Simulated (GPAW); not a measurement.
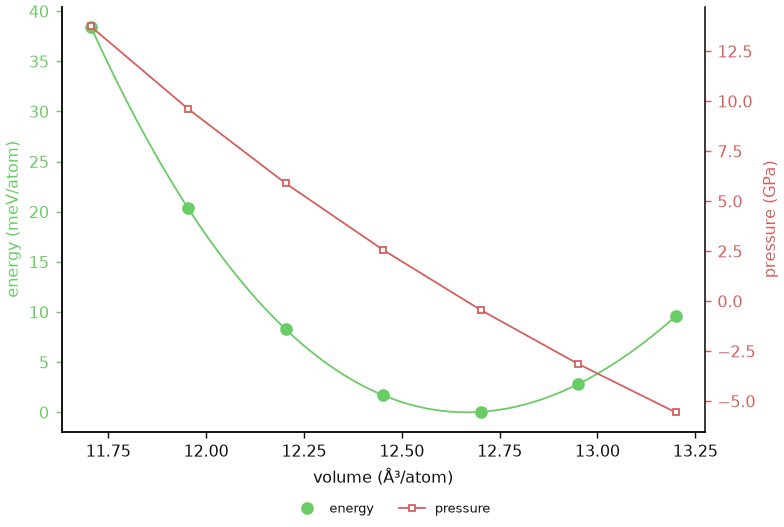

The plot gives the computed energy and pressure against volume for AlNi, space group C2/m (No. 12).

Cell as given: a = 2.690 Å, b = 2.690 Å, c = 4.111 Å, α = 106.39°, β = 106.39°, γ = 62.45°; 2 atoms.

Calculation (GPAW 26.7.0): PAW DFT in plane waves, on a grid or in atomic orbitals, collinear spins; energies at scaled volumes of the given cell, shape and fractions fixed, counted from the fit's minimum, third-order Birch-Murnaghan fit. Level: PBE, collinear spin.

| setting | value |
| --- | --- |
| k mesh | 11×11×7 |
| occupations | Fermi–Dirac |
| smearing width | 0.05 eV |
| potentials | GPAW PAW data sets (gpaw data 1.2.1) |
| wave cutoff | 600 eV |
| program settings | basis pw |

Tabulate the plotted points.

| volume (Å³/atom) | energy (meV/atom) | pressure (GPa) |
| --- | --- | --- |
| 11.71 | 38.47 | 13.74 |
| 11.95 | 20.33 | 9.61 |
| 12.20 | 8.27 | 5.89 |
| 12.45 | 1.70 | 2.56 |
| 12.70 | 0.05 | −0.44 |
| 12.95 | 2.82 | −3.14 |
| 13.20 | 9.57 | −5.56 |

Keep in mind: the atomic fractions, and in a volume scan the shape, are frozen while scaling, which makes layered, chain and framework solids too stiff.

Run time: the PBE equation of state behind this (2 atoms in its input) took 15 min of wall time on one thread of Arm Neoverse V2. The host was shared, so the time is rough.
